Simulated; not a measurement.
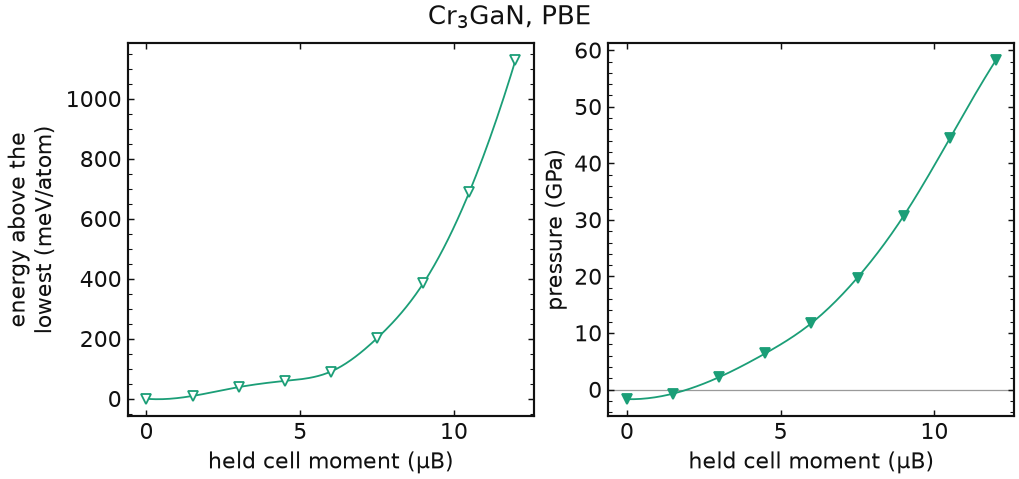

The plot gives the computed energy above the lowest and pressure against held cell moment for Cr₃GaN, space group Pm-3m (No. 221).

The given structure:
```
CELL_PARAMETERS angstrom
3.82920 0.00000 0.00000
0.00000 3.82920 0.00000
0.00000 0.00000 3.82920
ATOMIC_POSITIONS crystal
Cr 0.50000 0.00000 0.50000
Cr 0.00000 0.50000 0.50000
Cr 0.50000 0.50000 0.00000
Ga 0.00000 0.00000 0.00000
N 0.50000 0.50000 0.50000
```

Computed with an electronic-structure code: fixed-spin-moment curve at fixed atoms: the total collinear moment of the cell is held, energies count from the lowest point of the curve, pressure is positive in compression; plane-wave DFT of a periodic cell. Level: PBE, collinear spin.

| setting | value |
| --- | --- |
| cell charge | 0 e |
| exact exchange fraction | 0 |
| potentials | PAW default |
| wave cutoff | 420 eV |
| k mesh | 10x10x10 |
| occupation rule | Gaussian |
| occupation width | 0.1 eV |

**Read off the course of the energy above the lowest.**

It rises from 0 meV/atom at held cell moment 0.0 μB to 1129 meV/atom at 12.0 μB.

**What does the pressure do across the range?**

It rises from −1.7 GPa at held cell moment 0.0 μB to 58.2 GPa at 12.0 μB, and changes sign near 1.9 μB.

Keep in mind: one run started without moments.

The computed values:

```
held cell moment (μB)  energy above the lowest (meV/atom)  pressure (GPa)
                  0.0                                   0            -1.7
                  1.5                                   9            -0.7
                  3.0                                  39             2.2
                  4.5                                  59             6.4
                  6.0                                  91            11.8
                  7.5                                 202            19.8
                  9.0                                 384            30.7
                 10.5                                 689            44.4
                 12.0                                1129            58.2
```

Timing: 9 timed runs behind this (PBE single point; inputs of 5 atoms) took 7.9 to 14 s of wall time each (median 13 s), on one thread of Intel Xeon at 2.8 GHz (Skylake/Cascade Lake). Launch command: `dft run input.yaml --threads 1 --pin off --max-ram 2560MiB --backend cpu --events-out ev --progress --plain --runs-dir out`. The hosts were shared, so the times are rough. The program was a development build.
